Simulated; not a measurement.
Consider SnO.

```
CELL_PARAMETERS angstrom
3.72822 0.00000 0.00000
0.00000 5.31247 0.00000
0.00000 0.00000 3.63243
ATOMIC_POSITIONS crystal
Sn 0.00000 0.23451 0.52699
Sn 0.50000 0.76549 0.02699
O 0.00000 0.88361 0.72301
O 0.50000 0.11639 0.22301
```

Space group Pmn2₁; a cell that goes back to a database of computed crystals (as listed there, or changed since), not necessarily the ambient phase; not relaxed (largest force 1.5 eV/Å); computed pressure about 4 GPa in this cell.

The calculation used DFT PBE+D3(BJ), scalar-relativistic, plane waves, PAW.

### What can the converged valence pseudo-density and electron localisation function tell about the bonding?

Sn–O (2.00 Å): ρ at the midpoint is about 0.77 e/Å³; the ELF peaks at about 0.80 in the valence shell of O, 0.6 Å from its nucleus, and is about 0.25 at the midpoint; no localised pair shows between them.

### Metal or insulator at this level of theory?

It is gapped, with a Kohn–Sham gap of 1.1 eV on the k-point mesh, an upper bound to the gap of this method.

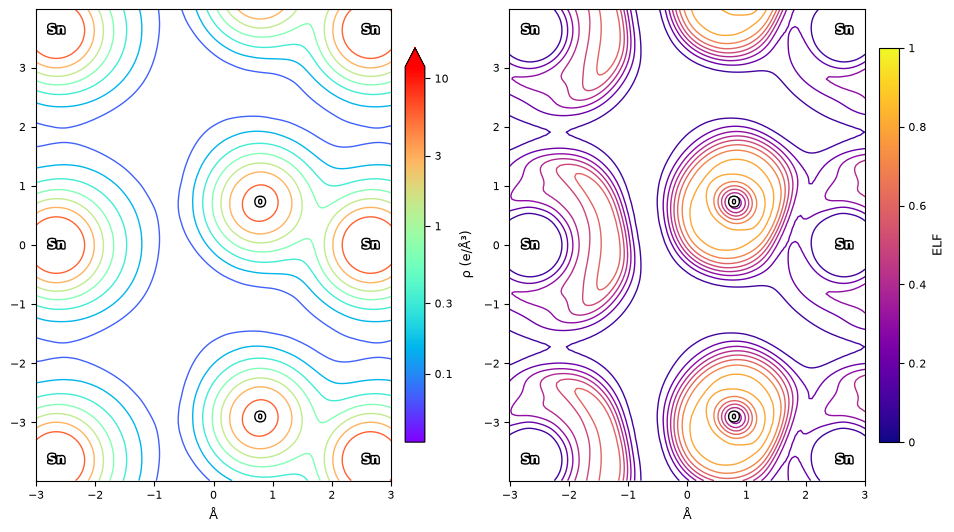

Computed valence pseudo-density and electron localisation function on the (100) plane of the conventional cell, in this order. 

Core electrons are frozen (PAW), and the valence fields are smoothed inside the atomic spheres.

Run time: the PBE+D3(BJ) single point behind this (4 atoms in its input) needed 15 s of wall time on one thread of Intel Xeon 6975P-C (Granite Rapids), with a peak memory of 0.54 GiB. Command: `dft run input.yaml --threads 1 --pin off --max-ram 2048MiB --backend cpu --events-out ev --progress --plain --runs-dir out`. The host was shared, so the time is rough. The program was a development build.
